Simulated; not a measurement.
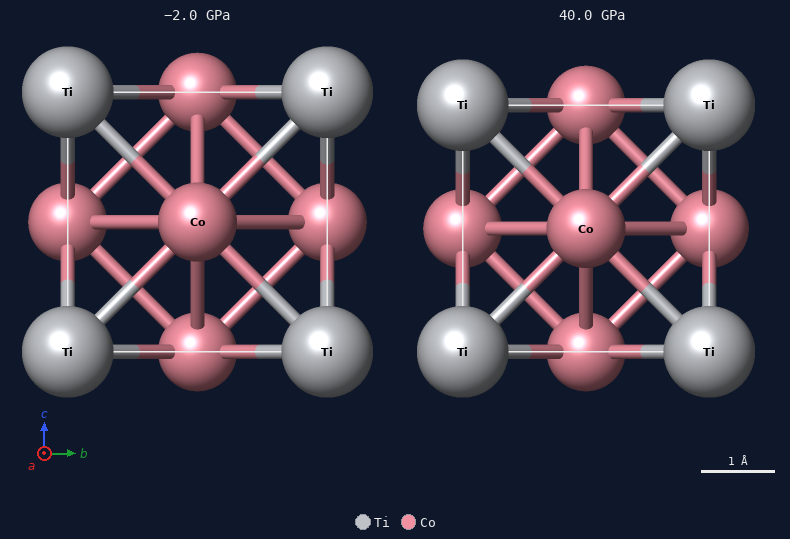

Crystalline TiCo3 (set up in Pm-3m), relaxed (cell and atoms) at several target pressures. The picture shows the first and the last member. Style: ball-and-stick. Shown: the cell of the calculation, along the a axis.

Computed with an electronic-structure code: DFT r2SCAN, scalar-relativistic, plane waves, PAW. (plane-wave cutoff 500 eV; k-point mesh 12 × 12 × 12; occupations gaussian; smearing width 0.1 eV; collinear spin; cell and atoms relaxed; force threshold 0.008 eV/Å)

```tsv
pressure (GPa)	volume (Å³/atom)	a (Å)
−2.0	11.657	3.599
0.0	11.540	3.587
2.0	11.426	3.575
5.0	?	?
10.0	11.033	3.534
20.0	10.632	3.491
40.0	9.997	3.420
```

Question: Fill in the missing row.

Answer: Murnaghan's form V = V₀(1 + B′P/B₀)^(−1/B′), with V₀ = 11.540 Å³ from the row at zero pressure, fits the other rows with B₀ = 204 GPa and B′ = 4.19 (largest miss 0.004 Å³). At 5.0 GPa it gives 11.540 × (1 + 4.19 × 5.0/204)^(−1/4.19) = 11.274 Å³ per atom. The calculation gives 11.270 Å³/atom (a = 3.559 Å). The estimate is 0.004 Å³/atom too high. From the first member to the last: Co–Ti 2.545 → 2.418 Å, Co–Co 2.545 → 2.418 Å.

The whole series:

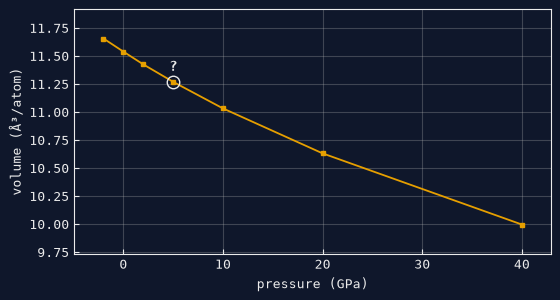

The cells carry a magnetic moment (3.4 to 3.1 μB per cell, summed over the sites, first to last member); only the order that this cell allows was tried.

Whether another phase lies lower wasn't checked.

Cost: 7 of the runs behind this (inputs of 4 atoms) took 2.5 to 6.6 min of wall time each (median 3.3 min), on one thread of Arm Neoverse V2 or Intel Xeon Platinum 8259CL (Skylake/Cascade Lake). Of these: r2SCAN cell relaxation, 6.6 min. Launch command: `dft run input.yaml --threads 1 --pin off --max-ram 2560MiB --backend cpu --events-out ev --progress --plain --runs-dir out`. The hosts were shared, so the times are rough. The program was a development build.
